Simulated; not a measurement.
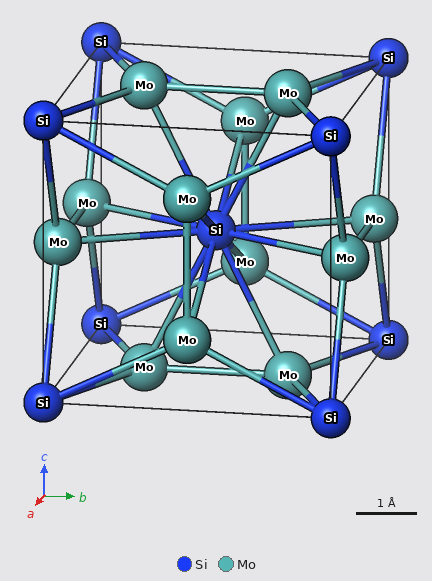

Phonons of a crystal of SiMo$_{3}$, at the zone centre. The picture is a ball-and-stick view of the cell of the calculation, seen slightly off an axis.

The calculation used an electronic-structure code, DFT PBE, scalar-relativistic, plane waves, PAW. Set-up: plane-wave cutoff 420 eV; k-point mesh 8 × 8 × 8; occupations fermi dirac; smearing width 0.15 eV; no spin polarisation.

The frequencies depend somewhat on the k-mesh and the smearing.

Give the spectrum at this point.

The calculation's cell holds 8 atoms, so there are 21 optical modes, in 8 levels. The optical modes span 2T₁u + 2T₂u + T₁g + T₂g + A₂g + E_g. No level is unstable.

| level | symmetry | frequency (cm⁻¹) | activity |
| --- | --- | --- | --- |
| 1 | T₁u | 141 | infrared-active |
| 2 | T₂u | 184 | silent |
| 3 | T₁g | 194 | silent |
| 4 | T₂g | 207 | Raman-active |
| 5 | A₂g | 275 | silent |
| 6 | E_g | 288 | Raman-active |
| 7 | T₁u | 302 | infrared-active |
| 8 | T₂u | 324 | silent |

In this calculation the crystal has no gap, so free carriers would screen its infrared response.

The modes drawn as arrows (one member of each degenerate set), 6 of the levels:

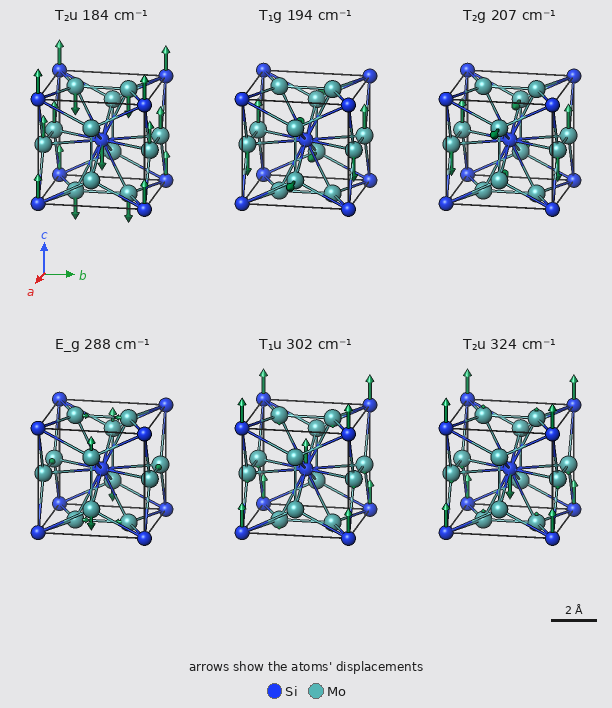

Run time: the PBE phonon run behind this took 13 min of wall time on one thread of Arm Neoverse V1, with a peak memory of 2.1 GiB. The command was `dft run input.yaml --threads 1 --pin off --max-ram 2560MiB --backend cpu --events-out ev --progress --plain --runs-dir out`. The host was shared, and the program was a development build.
